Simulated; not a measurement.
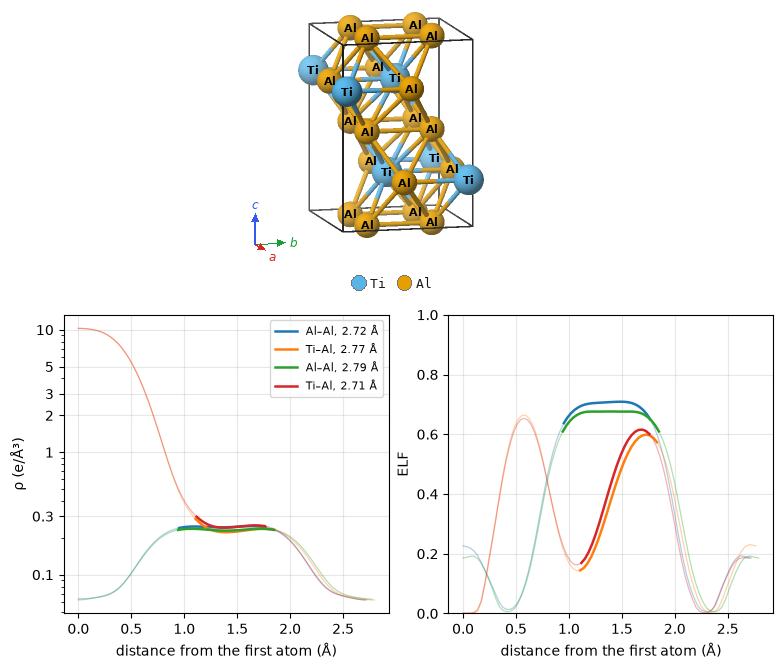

The picture shows: TiAl3. Valence charge density (pseudo) and electron localisation function along straight lines between neighbouring atoms. Thin, pale parts lie inside the atomic spheres. The structure is drawn too.

Space group Cmcm; a cell that goes back to a database of computed crystals (as listed there, or changed since), not necessarily the ambient phase; not relaxed (largest force 1.0 eV/Å); computed without spin polarisation.

Computed with an electronic-structure code, DFT PBEsol, scalar-relativistic, plane waves, PAW.

In a PAW calculation such maps are meaningful between the atoms, not at the nuclei.

```
Ti Al
1.0
     3.94834   -3.94834    0.00000
     3.94834    3.94834    0.00000
     0.00000    0.00000    7.89669
Ti Al
4 12
Direct
  0.00000 0.03134 0.75000
  0.50000 0.53134 0.75000
  0.50000 0.46866 0.25000
  0.00000 0.96866 0.25000
  0.00000 0.47333 0.25000
  0.50000 0.97333 0.25000
  0.50000 0.02667 0.75000
  0.00000 0.52667 0.75000
  0.25000 0.25000 0.00000
  0.75000 0.75000 0.00000
  0.25000 0.25000 0.50000
  0.75000 0.75000 0.50000
  0.75000 0.25000 0.00000
  0.25000 0.75000 0.00000
  0.75000 0.25000 0.50000
  0.25000 0.75000 0.50000
```

Q: What can be read from the curves?

A: Al–Al (2.72 Å): ρ at the midpoint is about 0.24 e/Å³; the ELF peaks at about 0.70 between the atoms.
Ti–Al (2.77 Å): the density is about 0.22 e/Å³ at the midpoint; the ELF is about 0.35 at the midpoint.
Al–Al (2.79 Å): the density is about 0.23 e/Å³ at the midpoint; the ELF peaks at about 0.70 between the atoms.
Ti–Al (2.71 Å): ρ is about 0.24 e/Å³ halfway; the ELF is about 0.40 at the midpoint.

Timing: the PBEsol single point behind this (8 atoms in its input) took 20 s (wall time) on 2 threads of Arm Neoverse V2, with a peak memory of 0.69 GiB. Launch command: `dft run input.yaml --threads 2 --pin off --max-ram 5120MiB --backend cpu --events-out ev --progress --plain --runs-dir out`. The host was shared, and the program was a development build.
